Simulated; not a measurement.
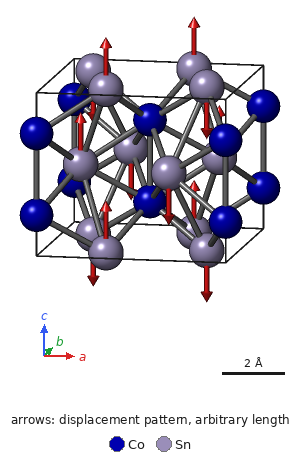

The lowest optical mode of a crystal of CoSn2, space group I4/mcm (No. 140), at the zone centre. Displacements are drawn as red arrows; their common scale and sign are arbitrary. Style: ball-and-stick. Shown: the conventional cell (2 times the calculation's cell), from a free direction. Lengths and directions refer to the drawn axes.

Computed with an electronic-structure code, DFT PBEsol, scalar-relativistic, plane waves, PAW.

The input:
```yaml
crystal:
  lattice:
    - [-3.1405290006, 3.1405290006, 2.7049949766]
    - [3.1405290006, -3.1405290006, 2.7049949766]
    - [3.1405290006, 3.1405290006, -2.7049949766]
  atoms:
    - { symbol: Co, position: [0.25, 0.25, 0.0] }
    - { symbol: Co, position: [0.75, 0.75, 0.0] }
    - { symbol: Sn, position: [0.6664525064, 0.1664525064, 0.8329050129] }
    - { symbol: Sn, position: [0.1664525064, 0.3335474936, 0.5] }
    - { symbol: Sn, position: [0.3335474936, 0.8335474936, 0.1670949871] }
    - { symbol: Sn, position: [0.8335474936, 0.6664525064, 0.5] }
basis:
  ecutwfc: 420
kpoints:
  mp_grid: { grid: [8, 8, 8] }
hamiltonian:
  xc: pbesol
scf:
  occupations: { method: fermi_dirac, width: 0.15 }
output:
  eigenvalues: true
phonons:
  method: dfpt
  eigenvectors: true
```

Launched with:
```bash
dft run input.yaml --threads 4 --pin off --max-ram 12288MiB --backend cpu --events-out ev --progress --plain --runs-dir out
```

The frequencies depend somewhat on the k-mesh and the smearing.

Q: Is the structure stable against all modes at this point?

A: Yes: this softest mode has a real frequency, and so have all others here. That speaks for this wave vector alone: the rest of the zone wasn't checked in this run. This is the B₁u mode at 103 cm⁻¹, the lowest optical level, silent by symmetry (neither infrared- nor Raman-active). The Co atoms stay at rest; all motion is along c; atoms of one kind move against one another, with no net shift of their sublattice.

Limits of the set-up: an element that often carries a moment was run without spin polarisation.

Run time: the PBEsol phonon run behind this needed 3.8 min on 4 threads of Intel Xeon Platinum 8259CL (Skylake/Cascade Lake), with a peak memory of 5 GiB. The host was shared, and the program was a development build.
